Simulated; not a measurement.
# NiO2: geometry relaxation (part 2 of 2)

Continued. System: NiO2 (3 atoms in the cell). Method: DFT PBEsol, scalar-relativistic, plane waves, PAW, no spin polarisation; cutoff 420 eV, 12×12×6 k-mesh, Gaussian smearing of 0.02 eV. The structure derives from a Materials Project entry.

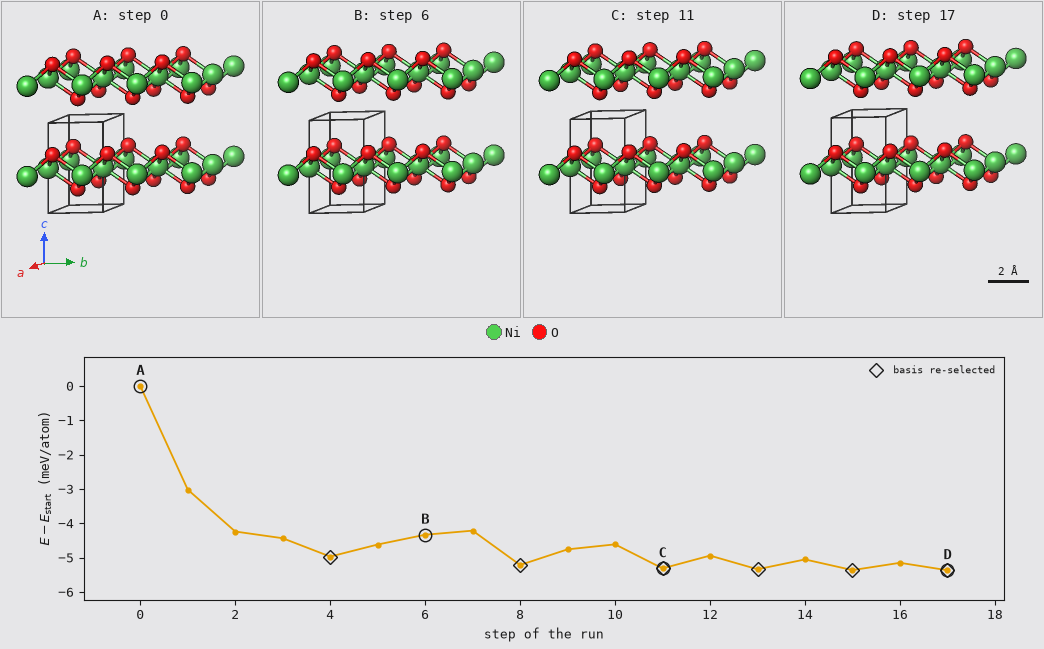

Figure 1. Frames of the relaxation (ball-and-stick view of the cell of the calculation, repeated 2 × 3 × 2, seen slightly off an axis) above the curves, on which the letters mark them (the first geometry is step 0 here and step 1 in the log).

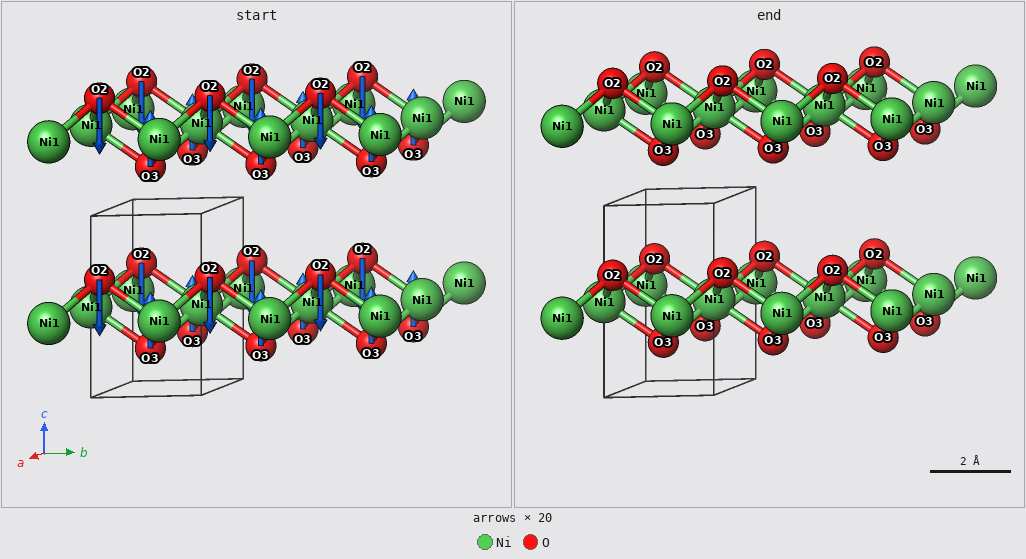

Figure 2. Before (left) and after (right) the relaxation, at one scale (ball-and-stick view of the cell of the calculation, repeated 2 × 3 × 2, seen slightly off an axis). The blue arrows give the displacements (without the part carried along by the change of the cell), magnified 20 times. Over 11 geometry steps the energy falls by 5.1 meV per atom. Largest force component: 0.47 eV/Å at the start, 0.001 eV/Å at the end. Pressure: −4.59 GPa at the start and 0.01 GPa at the end. The basis was re-selected 5 times at an unchanged geometry, which shifts the energy a little without any move. The largest moves relative to the cell, 0.072 Å, are those of O2 and O3. Ni stays in place. Cell: a = b 2.799 → 2.785 Å (−0.5 %), c 4.618 → 4.879 Å (+5.6 %). Volume +4.6 %. Distances before and after: Ni1–O2 1.875 → 1.859 Å. The space group stays P-3m1 (No. 164). The energy change given includes the shifts at the re-selections in mid-walk, which come without any move. A last SCF at the same geometry on a re-selected plane-wave basis shifts the energy by −0.2 meV per atom. (Atoms are counted from 1 in the order of the input.)

```
basis re-selected at this cell: Δ(F+E_penalty+E_count) = -6.487e-4 eV, ΔP = +0.034 GPa vs the last step (what re-selecting the basis moved, of the pressure what is left beyond the Pulay correction that the steps carried, after the strain that the cell walked since its last selection, with what the two solves' SCF thresholds leave and, on support functions, any second-order correction that the steps lacked; it is no measure of the basis error at this ecutwfc). This SCF's stress stands 4.93e-2 GPa from its target on what of the cell is left free (relax.cell.stress_tol is 5.00e-2 GPa) and its largest allowed force component is 1.04e-3 eV/Å (relax.f_tol is 5.00e-3 eV/Å): within both
SCF converged after 6 iterations
Free energy (F): -6923.841128 eV
Harris-Foulkes:  -6923.841128 eV  (|F-HF|=4.55e-12)
Internal energy: -6923.841128 eV  (E = F + TS)
E sigma→0 (E₀):  -6923.841128 eV
Fermi energy:    7.065552 eV
--- Per-component energies (eV) ---
  E_band       = -526.264297
  E_kinetic    = 623.838144
  E_local      = -6511.962180  (includes V_loc(G=0)·N_el)
  E_nonlocal   = 723.379606
  E_hartree    = 2753.149253
  E_xc         = -228.994315
  E_vxc        = -294.698552  (∫ρ·V_xc dr)
  E_paw        = -1887.566227  (= ΣΔE_a)
  E_vpaw       = -573.124823  (= ΣTr[D̂ρ^β])
  E_aug_tail   = 0.004852  (compensation charges beyond the density's cutoff)
  E_ewald      = -2395.958124
  E_core_change = 0.267865  (= ΣΔE_core)
  E_smearing   = -0.000000  (= −TS)
  E_closure    = -0.000000  (closes the sum)
  Σ components = -6923.841128   (vs F -6923.841128, Δ=0.00e0)
--- Forces (eV/Å), atoms counted from 1 ---
  atom   1  Ni     0.00000000     0.00000000     0.00000000
  atom   2  O      0.00000000     0.00000000     0.00103700
  atom   3  O     -0.00000000    -0.00000000    -0.00103700
  max |Σ_I F_I| component: 1.05e-30 eV/Å
--- Stress (GPa, compression-positive) ---
       -0.002543      -0.000000       0.000000
        0.000000      -0.002543       0.000000
        0.000000       0.000000       0.049270
  P = ⅓ Tr σ = 0.0147 GPa (0.147 kbar)
--- Band table (eV; the first three rows and the last of 100) ---
  k-point 0: bands = ["-97.3878", "-57.9720", "-57.9720", "-57.6854", "-13.2009", "-10.6433", "0.7338", "0.8425", "0.8425", "4.3933", "4.3933", "5.4252", "5.4252", "5.5470", "6.2309", "8.8589", "8.8589", "14.0689", "17.5477"]
  k-point 1: bands = ["-97.3878", "-57.9720", "-57.9720", "-57.6854", "-13.1879", "-10.6682", "0.8365", "0.8436", "0.8436", "4.3930", "4.3930", "5.2908", "5.4214", "5.4214", "6.3263", "8.8638", "8.8638", "14.3683", "17.4384"]
  k-point 2: bands = ["-97.3878", "-57.9720", "-57.9720", "-57.6854", "-13.1614", "-10.7185", "0.8453", "0.8453", "1.0626", "4.3924", "4.3924", "4.8508", "5.4135", "5.4135", "6.4280", "8.8729", "8.8729", "15.1492", "17.0005"]
  k-point 99: bands = ["-97.3820", "-58.0109", "-58.0109", "-57.6762", "-11.0350", "-11.0350", "0.7145", "0.7145", "1.3600", "3.0750", "3.0750", "3.5522", "4.7264", "5.7543", "5.7543", "8.1635", "8.1635", "20.1289", "21.5062"]
--- Relaxed structure (12 steps of the walk, 12 accepted, 6 SCFs on fresh bases) ---
  F+E_penalty+E_count = -6923.84112767 eV   max|allowed force component| = 1.037e-3 eV/Å   (the final SCF, on the basis selected at the relaxed cell)
  cell:  # Å, volume = 32.7609 Å³
    - [2.7845257549860487, 0.0, 4.559621825342247e-34]
    - [-1.3922628774930244, 2.4114700413099617, 3.868845303594109e-33]
    - [7.52383693394174e-34, 7.805980818964555e-33, 4.87891397321541]
  atoms:
    - { symbol: Ni, position: [1.8542328412911839e-34, 6.920940657681467e-34, 0.5] }
    - { symbol: O, position: [0.6666666666666667, 0.33333333333333337, 0.6912080179443715] }
    - { symbol: O, position: [0.33333333333333337, 0.6666666666666667, 0.3087919820556285] }
```

Trajectory as extended XYZ (Å, eV, eV/Å), 18 frames, from step=1 to step=18
```
3
Lattice="2.7988 0.0000 0.0000 -1.3994 2.4238 0.0000 0.0000 0.0000 4.6183" Properties=species:S:1:pos:R:3:forces:R:3 step=1 energy=-6923.82503 pressure_GPa=-4.59
Ni    0.0000    0.0000    2.3091    0.0000   0.0000   0.0000
O     1.3994    0.8079    3.2607    0.0000   0.0000  -0.4749
O     0.0000    1.6159    1.3576    0.0000   0.0000   0.4749
3
Lattice="2.7949 0.0000 0.0000 -1.3974 2.4204 0.0000 0.0000 0.0000 4.6551" Properties=species:S:1:pos:R:3:forces:R:3 step=2 energy=-6923.83409 pressure_GPa=-2.72
Ni    0.0000    0.0000    2.3275    0.0000   0.0000   0.0000
O     1.3974    0.8068    3.2691    0.0000   0.0000  -0.2579
O     0.0000    1.6136    1.3860    0.0000   0.0000   0.2579
3
Lattice="2.7855 0.0000 0.0000 -1.3928 2.4123 0.0000 0.0000 0.0000 4.7073" Properties=species:S:1:pos:R:3:forces:R:3 step=3 energy=-6923.83774 pressure_GPa=0.18
Ni    0.0000    0.0000    2.3536    0.0000   0.0000   0.0000
O     1.3928    0.8041    3.2843    0.0000   0.0000   0.0294
O     0.0000    1.6082    1.4229    0.0000   0.0000  -0.0294
3
Lattice="2.7856 0.0000 0.0000 -1.3928 2.4124 0.0000 0.0000 0.0000 4.6936" Properties=species:S:1:pos:R:3:forces:R:3 step=4 energy=-6923.83833 pressure_GPa=-0.02
Ni    0.0000    0.0000    2.3468    0.0000   0.0000   0.0000
O     1.3928    0.8041    3.2791    0.0000   0.0000  -0.0035
O     0.0000    1.6083    1.4145    0.0000   0.0000   0.0035
3
Lattice="2.7856 0.0000 0.0000 -1.3928 2.4124 0.0000 0.0000 0.0000 4.6936" Properties=species:S:1:pos:R:3:forces:R:3 step=5 energy=-6923.83993 pressure_GPa=0.07
Ni    0.0000    0.0000    2.3468    0.0000   0.0000   0.0000
O     1.3928    0.8041    3.2791    0.0000   0.0000  -0.0032
O     0.0000    1.6083    1.4145    0.0000   0.0000   0.0032
3
Lattice="2.7856 0.0000 0.0000 -1.3928 2.4124 0.0000 0.0000 0.0000 4.7267" Properties=species:S:1:pos:R:3:forces:R:3 step=6 energy=-6923.83888 pressure_GPa=0.11
Ni    0.0000    0.0000    2.3633    0.0000   0.0000   0.0000
O     1.3928    0.8041    3.2950    0.0000   0.0000   0.0099
O     0.0000    1.6082    1.4316    0.0000   0.0000  -0.0099
3
Lattice="2.7853 0.0000 0.0000 -1.3926 2.4121 0.0000 0.0000 0.0000 4.7499" Properties=species:S:1:pos:R:3:forces:R:3 step=7 energy=-6923.83803 pressure_GPa=0.01
Ni    0.0000    0.0000    2.3749    0.0000   0.0000   0.0000
O     1.3926    0.8040    3.3074    0.0000   0.0000  -0.0011
O     0.0000    1.6081    1.4425    0.0000   0.0000   0.0011
3
Lattice="2.7852 0.0000 0.0000 -1.3926 2.4120 0.0000 0.0000 0.0000 4.7585" Properties=species:S:1:pos:R:3:forces:R:3 step=8 energy=-6923.83767 pressure_GPa=-0.00
Ni    0.0000    0.0000    2.3792    0.0000   0.0000   0.0000
O     1.3926    0.8040    3.3117    0.0000   0.0000  -0.0004
O     0.0000    1.6080    1.4468    0.0000   0.0000   0.0004
3
Lattice="2.7852 0.0000 0.0000 -1.3926 2.4120 0.0000 0.0000 0.0000 4.7585" Properties=species:S:1:pos:R:3:forces:R:3 step=9 energy=-6923.84067 pressure_GPa=0.05
Ni    0.0000    0.0000    2.3792    0.0000   0.0000   0.0000
O     1.3926    0.8040    3.3117    0.0000   0.0000  -0.0003
O     0.0000    1.6080    1.4468    0.0000   0.0000   0.0003
3
Lattice="2.7849 0.0000 0.0000 -1.3924 2.4118 0.0000 0.0000 0.0000 4.7976" Properties=species:S:1:pos:R:3:forces:R:3 step=10 energy=-6923.83930 pressure_GPa=0.04
Ni    0.0000    0.0000    2.3988    0.0000   0.0000   0.0000
O     1.3924    0.8039    3.3314    0.0000   0.0000   0.0019
O     0.0000    1.6079    1.4662    0.0000   0.0000  -0.0019
3
Lattice="2.7850 0.0000 0.0000 -1.3925 2.4119 0.0000 0.0000 0.0000 4.8077" Properties=species:S:1:pos:R:3:forces:R:3 step=11 energy=-6923.83887 pressure_GPa=-0.00
Ni    0.0000    0.0000    2.4038    0.0000   0.0000   0.0000
O     1.3925    0.8040    3.3365    0.0000   0.0000  -0.0001
O     0.0000    1.6079    1.4712    0.0000   0.0000   0.0001
3
Lattice="2.7850 0.0000 0.0000 -1.3925 2.4119 0.0000 0.0000 0.0000 4.8077" Properties=species:S:1:pos:R:3:forces:R:3 step=12 energy=-6923.84097 pressure_GPa=0.02
Ni    0.0000    0.0000    2.4038    0.0000   0.0000   0.0000
O     1.3925    0.8040    3.3365    0.0000   0.0000  -0.0002
O     0.0000    1.6079    1.4712    0.0000   0.0000   0.0002
3
Lattice="2.7849 0.0000 0.0000 -1.3924 2.4118 0.0000 0.0000 0.0000 4.8382" Properties=species:S:1:pos:R:3:forces:R:3 step=13 energy=-6923.83985 pressure_GPa=0.00
Ni    0.0000    0.0000    2.4191    0.0000   0.0000   0.0000
O     1.3924    0.8039    3.3518    0.0000   0.0000   0.0010
O     0.0000    1.6078    1.4864    0.0000   0.0000  -0.0010
3
Lattice="2.7849 0.0000 0.0000 -1.3924 2.4118 0.0000 0.0000 0.0000 4.8382" Properties=species:S:1:pos:R:3:forces:R:3 step=14 energy=-6923.84104 pressure_GPa=0.01
Ni    0.0000    0.0000    2.4191    0.0000   0.0000   0.0000
O     1.3924    0.8039    3.3518    0.0000   0.0000   0.0010
O     0.0000    1.6078    1.4864    0.0000   0.0000  -0.0010
3
Lattice="2.7847 0.0000 0.0000 -1.3923 2.4116 0.0000 0.0000 0.0000 4.8616" Properties=species:S:1:pos:R:3:forces:R:3 step=15 energy=-6923.84019 pressure_GPa=0.01
Ni    0.0000    0.0000    2.4308    0.0000   0.0000   0.0000
O     1.3923    0.8039    3.3636    0.0000   0.0000   0.0016
O     0.0000    1.6077    1.4980    0.0000   0.0000  -0.0016
3
Lattice="2.7847 0.0000 0.0000 -1.3923 2.4116 0.0000 0.0000 0.0000 4.8616" Properties=species:S:1:pos:R:3:forces:R:3 step=16 energy=-6923.84112 pressure_GPa=0.02
Ni    0.0000    0.0000    2.4308    0.0000   0.0000   0.0000
O     1.3923    0.8039    3.3636    0.0000   0.0000   0.0016
O     0.0000    1.6077    1.4980    0.0000   0.0000  -0.0016
3
Lattice="2.7845 0.0000 0.0000 -1.3923 2.4115 0.0000 0.0000 0.0000 4.8789" Properties=species:S:1:pos:R:3:forces:R:3 step=17 energy=-6923.84048 pressure_GPa=-0.02
Ni    0.0000    0.0000    2.4395    0.0000   0.0000   0.0000
O     1.3923    0.8038    3.3723    0.0000   0.0000   0.0011
O     0.0000    1.6076    1.5066    0.0000   0.0000  -0.0011
3
Lattice="2.7845 0.0000 0.0000 -1.3923 2.4115 0.0000 0.0000 0.0000 4.8789" Properties=species:S:1:pos:R:3:forces:R:3 step=18 energy=-6923.84113 pressure_GPa=0.01
Ni    0.0000    0.0000    2.4395    0.0000   0.0000   0.0000
O     1.3923    0.8038    3.3723    0.0000   0.0000   0.0010
O     0.0000    1.6076    1.5066    0.0000   0.0000  -0.0010
```

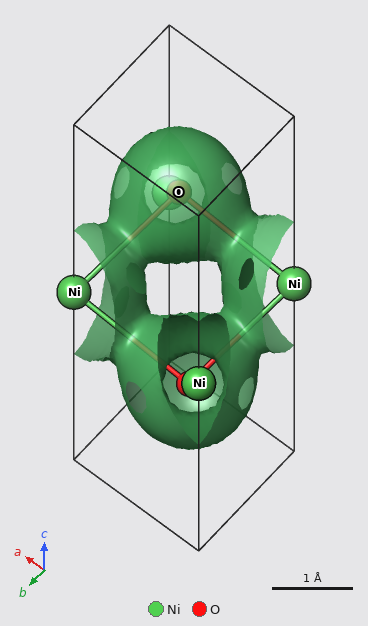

Figure 3. Isosurface of the valence electron density at 0.6 e/Å³ (green), seen at an oblique angle. Sticks mark near contacts. The outline is the cell set on symmetry axes. At this value the density is joined into sheets; it holds about 85 % of the electrons treated as valence (semicore included). On the grid the lowest density along these lines, outside the cores, is 0.86 e/Å³ (Ni–O, 1.86 Å). In a PAW calculation such maps are meaningful between the atoms, not at the nuclei.

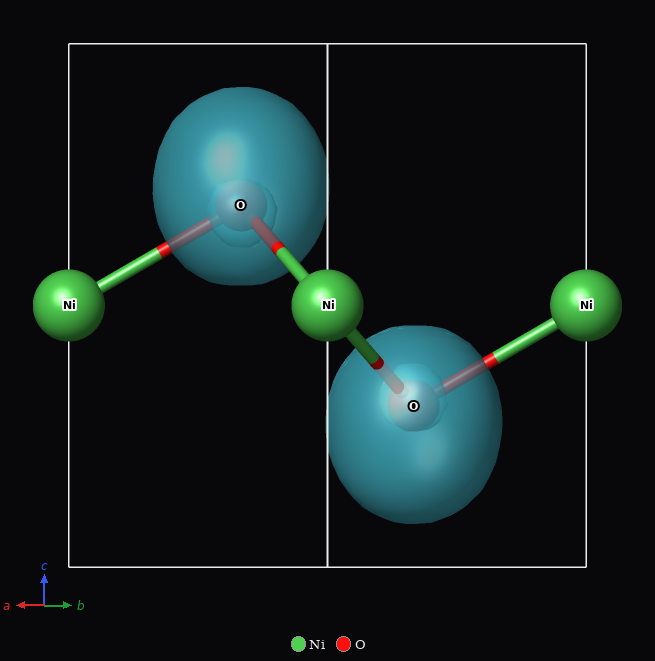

Figure 4. Isosurface of the electron localisation function at 0.65 (cyan), seen along [110]. Only the valence region is drawn (cores and ρ < 0.01 e/Å³ removed). Sticks mark near contacts. The outline is the cell set on symmetry axes. Along the contacts the grid gives the following. Ni–O (1.86 Å): the ELF is about 0.30 at the midpoint.

This output came from the following input.

Input
```yaml
crystal:
  lattice:
    - [2.798781865, 0.0, 0.0]
    - [-1.3993909325, 2.4238161948, 0.0]
    - [0.0, 0.0, 4.618273]
  atoms:
    - { symbol: Ni, position: [0.0, 0.0, 0.5] }
    - { symbol: O, position: [0.66666667, 0.33333333, 0.706039] }
    - { symbol: O, position: [0.33333333, 0.66666667, 0.293961] }
basis:
  ecutwfc: 420
kpoints:
  mp_grid: { grid: [12, 12, 6] }
hamiltonian:
  xc: pbesol
scf:
  occupations: { method: gaussian, width: 0.02 }
output:
  forces: true
  stress: true
  eigenvalues: true
  write_density: true
  write_potential: true
  elf: true
  volumetric_format: npy
relax:
  adjacent_minimum: "off"
  f_tol: 0.005
  max_steps: 80
  cell: { stress_tol: 0.05 }
```

Launch command:
```bash
dft run input.yaml --threads 1 --pin off --max-ram 2560MiB --backend cpu --events-out ev --progress --plain --runs-dir out
```

Key numbers

```json
{"quantity": "outcome", "value": "converged"}
{"quantity": "space group (tolerance 0.01 Å)", "value": "P-3m1 (164)"}
{"quantity": "electrons treated", "value": "30"}
{"quantity": "free energy", "value": "−6923.8411 eV"}
{"quantity": "Fermi energy", "value": "7.066 eV"}
{"quantity": "gap on the k-point mesh", "value": "1.04 eV"}
{"quantity": "pressure", "value": "0.01 GPa"}
{"quantity": "final volume", "value": "32.76 Å³"}
{"quantity": "largest force (length of the vector) at the end", "value": "0.001 eV/Å"}
{"quantity": "final cell", "value": "a = 2.785 Å, b = 2.785 Å, c = 4.879 Å, α = 90.00°, β = 90.00°, γ = 120.00°"}
{"quantity": "hardware", "value": "1 thread of Intel Xeon (Granite Rapids), 32 GiB of memory available, shared host"}
{"quantity": "wall time", "value": "39 s"}
{"quantity": "peak memory", "value": "0.39 GiB"}
```
